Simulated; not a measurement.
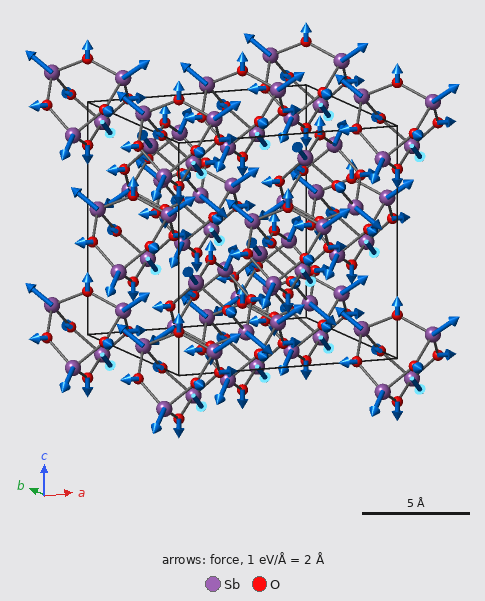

Starting geometry of crystalline Sb₂O₃ (set up in Fd-3m) with the computed forces as blue arrows. Style: ball-and-stick. Shown: the conventional cell (4 times the calculation's cell), slightly off an axis. Lengths and directions refer to the drawn axes.

Computed with DFT, PBE, plane-wave PAW, default files, scalar-relativistic.

The input:
```yaml
crystal:
  lattice:
    - [0.0, 5.57595, 5.57595]
    - [5.57595, 0.0, 5.57595]
    - [5.57595, 5.57595, 0.0]
  atoms:
    - { symbol: Sb, position: [0.88527, 0.88527, 0.88527] }
    - { symbol: Sb, position: [0.90581, 0.36473, 0.36473] }
    - { symbol: Sb, position: [0.88527, 0.88527, 0.34419] }
    - { symbol: Sb, position: [0.36473, 0.90581, 0.36473] }
    - { symbol: Sb, position: [0.34419, 0.88527, 0.88527] }
    - { symbol: Sb, position: [0.36473, 0.36473, 0.36473] }
    - { symbol: Sb, position: [0.88527, 0.34419, 0.88527] }
    - { symbol: Sb, position: [0.36473, 0.36473, 0.90581] }
    - { symbol: O, position: [0.81375, 0.18625, 0.18625] }
    - { symbol: O, position: [0.43625, 0.06375, 0.43625] }
    - { symbol: O, position: [0.18625, 0.81375, 0.81375] }
    - { symbol: O, position: [0.06375, 0.43625, 0.06375] }
    - { symbol: O, position: [0.18625, 0.81375, 0.18625] }
    - { symbol: O, position: [0.43625, 0.43625, 0.06375] }
    - { symbol: O, position: [0.81375, 0.18625, 0.81375] }
    - { symbol: O, position: [0.06375, 0.06375, 0.43625] }
    - { symbol: O, position: [0.43625, 0.06375, 0.06375] }
    - { symbol: O, position: [0.18625, 0.18625, 0.81375] }
    - { symbol: O, position: [0.06375, 0.43625, 0.43625] }
    - { symbol: O, position: [0.81375, 0.81375, 0.18625] }
kpoints:
  mp_grid: { grid: [3, 3, 3] }
scf:
  occupations: { method: fermi_dirac, width: 0.02 }
hamiltonian:
  xc: pbe
  pseudopotentials: { kind: paw }
output:
  forces: true
  stress: true
  populations: true
  efg:
    quadrupole_moments_barn: { Sb: -0.543, O: -0.02558 }
    contact_densities: true
relax:
  f_tol: 0.02
  max_steps: 60
```

Launched with:
```bash
dft run input.yaml --threads 1 --pin off --max-ram 2560MiB --backend cpu --events-out ev --progress --plain --runs-dir out
```

What follows when this structure is relaxed?

It isn't relaxed: the largest force vector, on Sb atoms, is 0.84 eV/Å. The atoms end up moving mostly along the starting forces (cosine between the two patterns 0.91). After 3 accepted moves (4 points after the start) the energy has fallen by 11.4 meV per atom. The largest force component goes from 0.49 to 0.0076 eV/Å. 1 step only repeated the SCF at the same geometry. The largest moves, 0.045 Å, are those of 12 atoms (O9, O10, O11, O12 and others). O20 goes along −c. Largest moves by element: O 0.045 Å, Sb 0.033 Å. The cell stays as it was. Near-neighbour distances that change, for instance: Sb1–O11 1.977 → 2.013 Å. The space group stays Fd-3m (No. 227). The run took 42 s on 1 thread of Arm Neoverse V1 (shared host), peak memory 0.66 GiB.
